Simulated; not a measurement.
Geometry relaxation of Al8As8NO (part 4 of 4)

Al8As8NO (slab, 18 atoms in the cell); DFT PBE+D3(BJ), scalar-relativistic, plane waves, PAW, spin-polarised; cutoff 420 eV, 2×3×1 k-mesh, Gaussian smearing of 0.05 eV, collinear spins. The structure derives from an entry of the Crystallography Open Database. The input holds or restrains some coordinates. It belongs to a series of runs on one base structure; here: 1 NO a cell, tilted, over a bridge Al-Al site.

Geometry of the input (Å; fractional positions):
```
8.0104  0.0000  0.0000
0.0000  5.6642  0.0000
0.0000  0.0000  24.8101
Al 0.2500  0.5000  0.3224
Al 0.7500  0.5000  0.3224
As 0.5000  0.2500  0.3224
As 0.0000  0.2500  0.3224
Al 0.5000  0.0000  0.4032
Al 0.0000  0.0000  0.4032
As 0.7500  0.7500  0.4032
As 0.2500  0.7500  0.4032
Al 0.7500  0.5036  0.4879
Al 0.2500  0.5036  0.4879
As 0.0000  0.2548  0.4842
As 0.5000  0.2548  0.4842
Al 0.0000  -0.0727  0.5461
Al 0.5000  -0.0727  0.5461
As 0.2500  0.7187  0.5741
As 0.7500  0.7187  0.5741
N  0.8526  -0.0438  0.6887
O  0.7500  -0.0727  0.6564
```

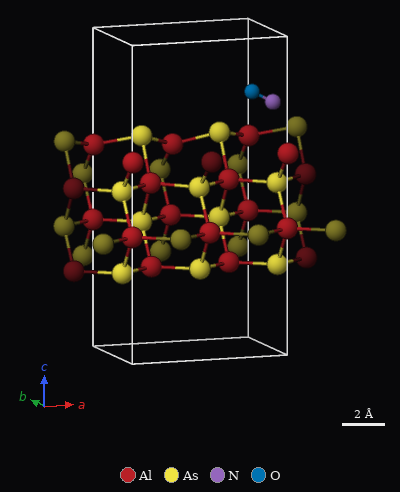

The geometry at step 15 of the log (ball-and-stick view of the cell of the calculation, with the vacuum cut short, seen slightly off an axis; neighbours outside the cell are drawn fainter).

### Trajectory as extended XYZ, continued
```
18
Lattice="8.0104 0.0000 0.0000 0.0000 5.6642 0.0000 0.0000 0.0000 24.8101" Properties=species:S:1:pos:R:3:forces:R:3 step=3 energy=-44102.87622
Al    2.0026    2.8321    8.0000   -0.0020  -1.0682   1.3563
Al    6.0078    2.8321    8.0000    0.0015  -1.0399   1.3219
As    4.0052    1.4161    8.0000    0.0065   0.3215  -1.2615
As    0.0000    1.4161    8.0000   -0.0070   0.3222  -1.2623
Al    4.0052    0.0000   10.0026   -0.0439   0.3603   0.0448
Al    0.0000    0.0000   10.0026    0.0412   0.3656   0.0540
As    6.0078    4.2481   10.0026   -0.0016   0.3411  -0.3202
As    2.0026    4.2481   10.0026   -0.0004   0.3120  -0.2111
Al    6.0060    2.8070   12.0457    0.0015  -0.0331  -0.0702
Al    2.0018    2.8561   12.1003   -0.0111   0.0129   0.0052
As    0.0119    1.4340   12.0056   -0.0022  -0.0113  -0.0064
As    3.9902    1.4339   12.0039   -0.0017  -0.0026  -0.0025
Al    0.0026   -0.4288   13.5228   -0.0042  -0.0155   0.0066
Al    3.9895   -0.4300   13.5179   -0.0023  -0.0246   0.0052
As    1.9957    4.0643   14.2492    0.0075  -0.0039   0.0052
As    5.9983    4.0326   14.1336   -0.0007  -0.0247  -0.0265
N     6.9489   -0.1952   17.2212   -1.6670  -0.0458  -0.9520
O     5.9273   -0.2546   16.6301    1.6854   0.2343   1.3136
18
Lattice="8.0104 0.0000 0.0000 0.0000 5.6642 0.0000 0.0000 0.0000 24.8101" Properties=species:S:1:pos:R:3:forces:R:3 step=6 energy=-44103.01914
Al    2.0026    2.8321    8.0000   -0.0023  -1.0664   1.3503
Al    6.0078    2.8321    8.0000   -0.0018  -1.0556   1.3370
As    4.0052    1.4161    8.0000    0.0023   0.3271  -1.2658
As    0.0000    1.4161    8.0000   -0.0044   0.3278  -1.2588
Al    4.0052    0.0000   10.0026   -0.0251   0.3912   0.0926
Al    0.0000    0.0000   10.0026    0.0145   0.3832   0.0912
As    6.0078    4.2481   10.0026   -0.0042   0.3179  -0.2277
As    2.0026    4.2481   10.0026   -0.0124   0.3040  -0.1752
Al    5.9998    2.8275   12.0779   -0.0129  -0.0024   0.0020
Al    1.9842    2.8514   12.1048    0.0176  -0.0097   0.0062
As   -0.0068    1.4246   12.0189   -0.0002   0.0069   0.0028
As    3.9860    1.4363   12.0116   -0.0013  -0.0029  -0.0038
Al   -0.0202   -0.4252   13.5661    0.0084   0.0060   0.0011
Al    3.9787   -0.4275   13.5361    0.0098   0.0026   0.0075
As    1.9841    4.0601   14.2540   -0.0016  -0.0036  -0.0080
As    5.9791    4.0423   14.2037    0.0095  -0.0125  -0.0125
N     7.2393    0.1220   17.2070   -0.8839   0.0231  -0.3226
O     6.1112    0.1165   16.9188    0.8881   0.0633   0.3837
18
Lattice="8.0104 0.0000 0.0000 0.0000 5.6642 0.0000 0.0000 0.0000 24.8101" Properties=species:S:1:pos:R:3:forces:R:3 step=8 energy=-44103.01374 accepted=F
Al    2.0026    2.8321    8.0000    0.0045  -1.0622   1.3460
Al    6.0078    2.8321    8.0000   -0.0059  -1.0549   1.3397
As    4.0052    1.4161    8.0000    0.0020   0.3296  -1.2646
As    0.0000    1.4161    8.0000   -0.0030   0.3309  -1.2526
Al    4.0052    0.0000   10.0026   -0.0147   0.3910   0.0973
Al    0.0000    0.0000   10.0026    0.0099   0.3871   0.1114
As    6.0078    4.2481   10.0026    0.0006   0.3099  -0.2038
As    2.0026    4.2481   10.0026   -0.0070   0.2981  -0.1669
Al    6.0051    2.8323   12.0877   -0.0042   0.0105   0.0069
Al    1.9945    2.8473   12.1053    0.0025   0.0086   0.0116
As   -0.0014    1.4266   12.0206   -0.0015   0.0088  -0.0096
As    3.9959    1.4331   12.0148    0.0022   0.0031  -0.0095
Al   -0.0072   -0.4156   13.5776   -0.0192   0.0054   0.0581
Al    3.9953   -0.4257   13.5468    0.0035  -0.0044   0.0137
As    1.9969    4.0602   14.2521   -0.0017  -0.0045  -0.0089
As    5.9949    4.0455   14.2192    0.0100  -0.0142  -0.0137
N     7.2372    0.3000   16.9819   -3.3314   0.2065   0.2131
O     6.0508    0.3672   17.0993    3.3533  -0.1492  -0.2682
18
Lattice="8.0104 0.0000 0.0000 0.0000 5.6642 0.0000 0.0000 0.0000 24.8101" Properties=species:S:1:pos:R:3:forces:R:3 step=10 energy=-44103.08600
Al    2.0026    2.8321    8.0000    0.0033  -1.0643   1.3490
Al    6.0078    2.8321    8.0000   -0.0054  -1.0577   1.3402
As    4.0052    1.4161    8.0000    0.0021   0.3281  -1.2662
As    0.0000    1.4161    8.0000   -0.0034   0.3284  -1.2532
Al    4.0052    0.0000   10.0026   -0.0183   0.3920   0.0972
Al    0.0000    0.0000   10.0026    0.0120   0.3908   0.1181
As    6.0078    4.2481   10.0026   -0.0007   0.3143  -0.2057
As    2.0026    4.2481   10.0026   -0.0078   0.2983  -0.1616
Al    6.0040    2.8311   12.0849   -0.0013   0.0021   0.0035
Al    1.9924    2.8485   12.1068   -0.0004  -0.0005   0.0046
As   -0.0027    1.4250   12.0230    0.0010   0.0004  -0.0059
As    3.9940    1.4329   12.0151    0.0005  -0.0017  -0.0029
Al   -0.0105   -0.4140   13.5874   -0.0115   0.0198   0.0429
Al    3.9928   -0.4276   13.5466    0.0034   0.0017   0.0086
As    1.9949    4.0594   14.2546    0.0019  -0.0035  -0.0041
As    5.9920    4.0413   14.2165   -0.0020  -0.0076   0.0016
N     7.2551    0.3477   16.9355   -1.2189   0.0656   0.0018
O     6.0966    0.3905   17.0592    1.2453  -0.0062  -0.0682
18
Lattice="8.0104 0.0000 0.0000 0.0000 5.6642 0.0000 0.0000 0.0000 24.8101" Properties=species:S:1:pos:R:3:forces:R:3 step=12 energy=-44103.14188
Al    2.0026    2.8321    8.0000    0.0077  -1.0632   1.3473
Al    6.0078    2.8321    8.0000   -0.0106  -1.0565   1.3391
As    4.0052    1.4161    8.0000    0.0020   0.3284  -1.2665
As    0.0000    1.4161    8.0000   -0.0039   0.3309  -1.2464
Al    4.0052    0.0000   10.0026   -0.0204   0.3930   0.0996
Al    0.0000    0.0000   10.0026    0.0109   0.3887   0.1293
As    6.0078    4.2481   10.0026   -0.0018   0.3149  -0.2004
As    2.0026    4.2481   10.0026   -0.0107   0.2975  -0.1570
Al    6.0015    2.8310   12.0861   -0.0005   0.0014   0.0037
Al    1.9889    2.8499   12.1088   -0.0040  -0.0020   0.0069
As   -0.0053    1.4246   12.0236   -0.0018  -0.0050  -0.0014
As    3.9906    1.4328   12.0158    0.0014  -0.0019  -0.0003
Al   -0.0174   -0.4027   13.6062   -0.0237   0.0454   0.0732
Al    3.9880   -0.4268   13.5503    0.0020   0.0007   0.0065
As    1.9886    4.0619   14.2563    0.0126  -0.0124  -0.0032
As    5.9861    4.0395   14.2181   -0.0071  -0.0111  -0.0019
N     7.3530    0.5558   16.6780   -0.6384   0.0480  -0.0381
O     6.2200    0.6172   16.9143    0.6864   0.0030  -0.0906
18
Lattice="8.0104 0.0000 0.0000 0.0000 5.6642 0.0000 0.0000 0.0000 24.8101" Properties=species:S:1:pos:R:3:forces:R:3 step=15 energy=-44103.29653
Al    2.0026    2.8321    8.0000    0.0397  -1.0433   1.3379
Al    6.0078    2.8321    8.0000   -0.0452  -1.0379   1.3286
As    4.0052    1.4161    8.0000    0.0011   0.3281  -1.2614
As    0.0000    1.4161    8.0000   -0.0052   0.3443  -1.1891
Al    4.0052    0.0000   10.0026   -0.0323   0.4062   0.1300
Al    0.0000    0.0000   10.0026    0.0082   0.3624   0.2105
As    6.0078    4.2481   10.0026   -0.0047   0.3214  -0.2068
As    2.0026    4.2481   10.0026   -0.0335   0.2780  -0.1361
Al    5.9955    2.8275   12.0844    0.0090   0.0290   0.0255
Al    1.9662    2.8554   12.1223   -0.0285   0.0169   0.0265
As   -0.0199    1.4120   12.0368   -0.0074   0.0140  -0.0249
As    3.9756    1.4362   12.0221   -0.0145   0.0032  -0.0094
Al   -0.0744   -0.3182   13.7443   -0.0327   0.0078   0.1289
Al    3.9592   -0.4239   13.5637   -0.0095  -0.0399   0.0350
As    1.9482    4.0799   14.2641    0.0169  -0.0001  -0.0134
As    5.9484    4.0197   14.2252   -0.0524  -0.0090  -0.0405
N     7.4857    0.6169   16.1677   -0.1577   0.0263  -0.0929
O     6.4718    0.7816   16.7077    0.3474  -0.0100  -0.2474
18
Lattice="8.0104 0.0000 0.0000 0.0000 5.6642 0.0000 0.0000 0.0000 24.8101" Properties=species:S:1:pos:R:3:forces:R:3 step=17 energy=-44103.47780
Al    2.0026    2.8321    8.0000    0.0838  -1.0122   1.3303
Al    6.0078    2.8321    8.0000   -0.0943  -1.0038   1.3220
As    4.0052    1.4161    8.0000    0.0059   0.3315  -1.2687
As    0.0000    1.4161    8.0000   -0.0102   0.3479  -1.1166
Al    4.0052    0.0000   10.0026   -0.0480   0.4094   0.1596
Al    0.0000    0.0000   10.0026    0.0073   0.3183   0.2551
As    6.0078    4.2481   10.0026    0.0001   0.3175  -0.2431
As    2.0026    4.2481   10.0026   -0.0508   0.2591  -0.1455
Al    5.9859    2.8244   12.0838   -0.0210   0.0299   0.0763
Al    1.9529    2.8570   12.1292   -0.0225   0.0082   0.0407
As   -0.0299    1.4066   12.0419    0.0029   0.0283  -0.0555
As    3.9629    1.4333   12.0235   -0.0112  -0.0019  -0.0331
Al   -0.0982   -0.2903   13.7996   -0.0316   0.0313   0.2430
Al    3.9406   -0.4297   13.5675    0.0044  -0.0454   0.0352
As    1.9282    4.0826   14.2698    0.0332  -0.0222  -0.0470
As    5.9271    4.0141   14.2182   -0.0603  -0.0081  -0.0944
N     7.6476    0.7413   15.8434    0.2576  -0.0128  -0.5093
O     6.6620    0.8938   16.4399   -0.0454   0.0255   0.0506
18
Lattice="8.0104 0.0000 0.0000 0.0000 5.6642 0.0000 0.0000 0.0000 24.8101" Properties=species:S:1:pos:R:3:forces:R:3 step=19 energy=-44103.64452
Al    2.0026    2.8321    8.0000    0.1120  -0.9938   1.3296
Al    6.0078    2.8321    8.0000   -0.1298  -0.9810   1.3180
As    4.0052    1.4161    8.0000    0.0151   0.3285  -1.2738
As    0.0000    1.4161    8.0000   -0.0192   0.3491  -1.0756
Al    4.0052    0.0000   10.0026   -0.0583   0.3898   0.1238
Al    0.0000    0.0000   10.0026    0.0053   0.2811   0.2479
As    6.0078    4.2481   10.0026   -0.0023   0.3068  -0.2458
As    2.0026    4.2481   10.0026   -0.0558   0.2534  -0.1717
Al    5.9675    2.8244   12.0895    0.0062  -0.0010   0.0230
Al    1.9423    2.8562   12.1271   -0.0343   0.0020  -0.0400
As   -0.0405    1.4106   12.0330    0.0091  -0.0042  -0.0605
As    3.9489    1.4297   12.0175   -0.0095   0.0142   0.0087
Al   -0.1058   -0.2757   13.8219    0.0141  -0.0354  -0.1220
Al    3.9317   -0.4351   13.5608    0.0125   0.0033   0.0082
As    1.9237    4.0756   14.2635    0.0451  -0.0026   0.0357
As    5.9158    4.0186   14.2016   -0.0218  -0.0256  -0.0144
N     7.7745    0.8736   15.5022   -0.4031   0.0049   0.1280
O     6.8837    0.9020   16.2773    0.5137   0.1090  -0.2157
18
Lattice="8.0104 0.0000 0.0000 0.0000 5.6642 0.0000 0.0000 0.0000 24.8101" Properties=species:S:1:pos:R:3:forces:R:3 step=21 energy=-44103.72555
Al    2.0026    2.8321    8.0000    0.0971  -1.0111   1.3281
Al    6.0078    2.8321    8.0000   -0.1140  -0.9916   1.3230
As    4.0052    1.4161    8.0000    0.0123   0.3288  -1.2783
As    0.0000    1.4161    8.0000   -0.0125   0.3477  -1.1121
Al    4.0052    0.0000   10.0026   -0.0379   0.3965   0.1063
Al    0.0000    0.0000   10.0026   -0.0042   0.2434   0.1063
As    6.0078    4.2481   10.0026   -0.0086   0.3089  -0.2385
As    2.0026    4.2481   10.0026   -0.0322   0.3115  -0.2254
Al    5.9696    2.8284   12.0942    0.0128   0.0042  -0.0231
Al    1.9581    2.8604   12.1071   -0.0037  -0.0051   0.0355
As   -0.0291    1.4310   11.9932   -0.0067   0.0191   0.0138
As    3.9574    1.4300   12.0171    0.0102   0.0048   0.0006
Al   -0.0660   -0.2931   13.7323    0.0060  -0.0220   0.0289
Al    3.9613   -0.4364   13.5517   -0.0018  -0.0008   0.0138
As    1.9539    4.0695   14.2530    0.0106  -0.0073  -0.0328
As    5.9511    4.0319   14.2027   -0.0003   0.0296   0.0136
N     7.9821    0.9573   15.3162   -0.3936   0.0246   0.3117
O     7.2090    1.1051   16.1973    0.4621   0.0193  -0.3691
18
Lattice="8.0104 0.0000 0.0000 0.0000 5.6642 0.0000 0.0000 0.0000 24.8101" Properties=species:S:1:pos:R:3:forces:R:3 step=24 energy=-44103.77380
Al    2.0026    2.8321    8.0000    0.0825  -1.0163   1.3300
Al    6.0078    2.8321    8.0000   -0.0914  -1.0112   1.3231
As    4.0052    1.4161    8.0000    0.0134   0.3313  -1.2758
As    0.0000    1.4161    8.0000   -0.0074   0.3470  -1.1359
Al    4.0052    0.0000   10.0026   -0.0210   0.4165   0.1165
Al    0.0000    0.0000   10.0026   -0.0024   0.2712   0.0817
As    6.0078    4.2481   10.0026    0.0033   0.3375  -0.2371
As    2.0026    4.2481   10.0026   -0.0090   0.3243  -0.1974
Al    5.9987    2.8546   12.1038    0.0106  -0.0014   0.0538
Al    1.9880    2.8551   12.1082   -0.0081  -0.0064  -0.0524
As   -0.0093    1.4420   11.9860    0.0187   0.0059   0.0093
As    3.9947    1.4409   12.0169   -0.0230   0.0021  -0.0037
Al   -0.0145   -0.2913   13.7188   -0.0372   0.0080  -0.0043
Al    3.9900   -0.4156   13.5582    0.0592  -0.0032  -0.0076
As    1.9985    4.0641   14.2441   -0.0115   0.0062   0.0110
As    5.9899    4.0726   14.2234   -0.0102  -0.0387  -0.0086
N     8.2590    1.0154   15.1869   -0.0658   0.0512   0.1438
O     7.7098    1.3459   16.1733    0.0960  -0.0242  -0.1460
18
Lattice="8.0104 0.0000 0.0000 0.0000 5.6642 0.0000 0.0000 0.0000 24.8101" Properties=species:S:1:pos:R:3:forces:R:3 step=26 energy=-44103.77822
Al    2.0026    2.8321    8.0000    0.0759  -1.0193   1.3258
Al    6.0078    2.8321    8.0000   -0.0821  -1.0185   1.3282
As    4.0052    1.4161    8.0000    0.0125   0.3310  -1.2740
As    0.0000    1.4161    8.0000   -0.0045   0.3473  -1.1450
Al    4.0052    0.0000   10.0026   -0.0051   0.4210   0.1175
Al    0.0000    0.0000   10.0026   -0.0100   0.2781   0.0731
As    6.0078    4.2481   10.0026    0.0093   0.3280  -0.2032
As    2.0026    4.2481   10.0026   -0.0004   0.3381  -0.2210
Al    6.0120    2.8568   12.1126   -0.0012  -0.0045   0.0011
Al    1.9967    2.8538   12.0994   -0.0011   0.0033  -0.0080
As    0.0008    1.4419   11.9853    0.0001  -0.0062  -0.0043
As    4.0055    1.4428   12.0174    0.0053   0.0017   0.0022
Al   -0.0042   -0.2870   13.7220   -0.0048   0.0029  -0.0101
Al    4.0176   -0.4165   13.5555    0.0069   0.0005  -0.0012
As    2.0170    4.0695   14.2329   -0.0040   0.0016   0.0062
As    6.0085    4.0674   14.2379   -0.0027  -0.0050  -0.0005
N     8.3562    1.0355   15.1489    0.0125  -0.0047  -0.0003
O     7.8944    1.4138   16.1600   -0.0066   0.0047   0.0138
```

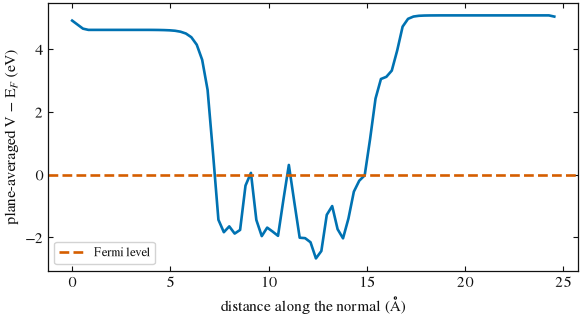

Plane average of the electrostatic potential energy of an electron across the cell, from the Fermi level. The vacuum level lies 5.07 eV above the Fermi level on the upper side and 4.61 eV on the lower.

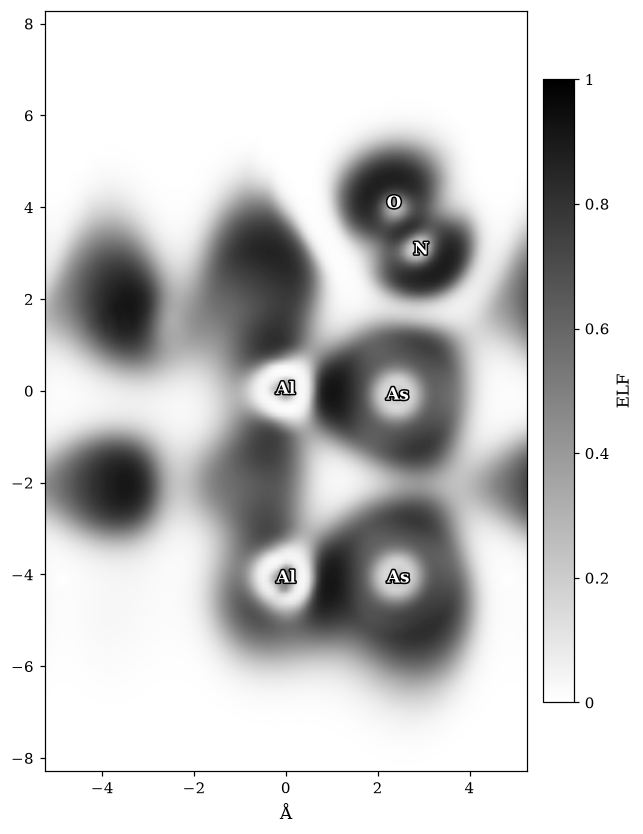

Electron localisation function on the (110) plane of the calculation cell, a cut from vacuum to vacuum. Atoms in the plane: Al, As, N and O. N–O (1.17 Å): the ELF peaks at about 0.80 between the atoms (inside overlapping PAW spheres, so only a guide); a multiple bond by its length, whose ELF region spreads away from the axis. Al–As (2.45 Å): the ELF peaks at about 0.90 between the atoms, as expected for localised, shared-pair bonding. The plotted fields are those of the smooth pseudo-waves, so they aren't physical inside the PAW spheres.

The PBE+D3(BJ) relaxation behind this (18 atoms in its input) took 20 min of wall time on 4 threads of Intel Xeon Platinum 8259CL (Skylake/Cascade Lake), with a peak memory of 2.8 GiB. The command was `dft run input.yaml --threads 4 --pin off --max-ram 10240MiB --backend cpu --events-out ev --progress --plain --runs-dir out`. The host was shared, and the program was a development build.
